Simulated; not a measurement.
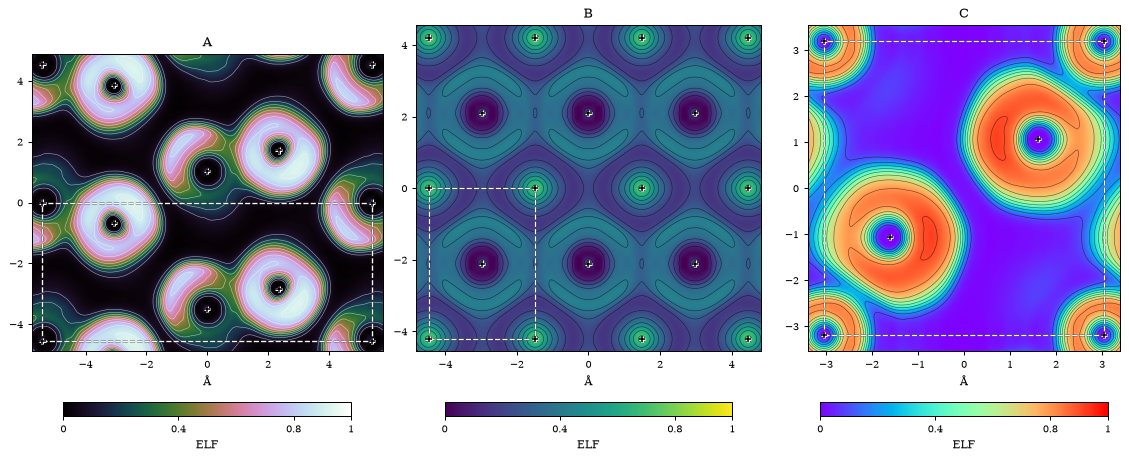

The ELF of 3 systems, each on a plane through atoms (crosses mark nuclei in the plane).

Level of theory: DFT r2SCAN, scalar-relativistic, plane waves, PAW.

System 1: NiGe, the (011) plane of the conventional cell. Space group Pm-3m; started from the CuAu (L1_0) prototype, which need not be the ambient phase; computed pressure about −6 GPa in this cell; computed without spin polarisation.

```cif
data_structure
_symmetry_space_group_name_H-M 'P 1'
_symmetry_Int_Tables_number 1
_cell_length_a 2.9769
_cell_length_b 2.9769
_cell_length_c 2.9762
_cell_angle_alpha 90.000
_cell_angle_beta 90.000
_cell_angle_gamma 90.000
_cell_volume 26.38
loop_
_atom_site_label
_atom_site_type_symbol
_atom_site_fract_x
_atom_site_fract_y
_atom_site_fract_z
_atom_site_occupancy
Ni1 Ni 0.00000 0.00000 0.00000 1
Ge1 Ge 0.50000 0.50000 0.50000 1
```

System 2: ZrS$_{2}$, the (110) plane of the conventional cell. Space group P-3m1; a cell that goes back to a database of computed crystals (as listed there, or changed since), not necessarily the ambient phase.

```xyz
3
Lattice="3.6910 0.0000 0.0000 -1.8455 3.1965 0.0000 0.0000 0.0000 6.0963" Properties=species:S:1:pos:R:3 pbc="T T T"
Zr    0.0000    0.0000    0.0000
S     1.8455    1.0655    4.6596
S     0.0000    2.1310    1.4367
```

System 3: GeS, the (010) plane of the conventional cell. Space group Pnma.

**Which map belongs to which system?**

Panel A is system 3, GeS: the plane holds Ge and S. Ge–S (2.44 Å): the ELF peaks at about 0.90 in the valence shell of S, 0.9 Å from its nucleus, and is about 0.70 at the midpoint. Panel B is system 1, NiGe: the plane holds Ni and Ge. Ni–Ge (2.58 Å): the ELF is about 0.40 at the midpoint. Panel C is system 2, ZrS$_{2}$: the plane holds Zr and S. Zr–S (2.57 Å): the ELF peaks at about 0.85 in the valence shell of S, 0.8 Å from its nucleus, and is about 0.40 at the midpoint.

Wall-clock times: r2SCAN single point (2 runs, 2 to 3 atoms), 29 to 56 s each on one thread; r2SCAN cell relaxation (8 atoms), 3.9 min on 2 threads. They ran on Arm Neoverse V1 or Arm Neoverse V2. Launch command of the longest: `dft run input.yaml --threads 2 --pin off --max-ram 5120MiB --backend cpu --events-out ev --progress --plain --runs-dir out`. The times give a sense of scale, and aren't a controlled comparison. The hosts were shared, and the program was a development build.
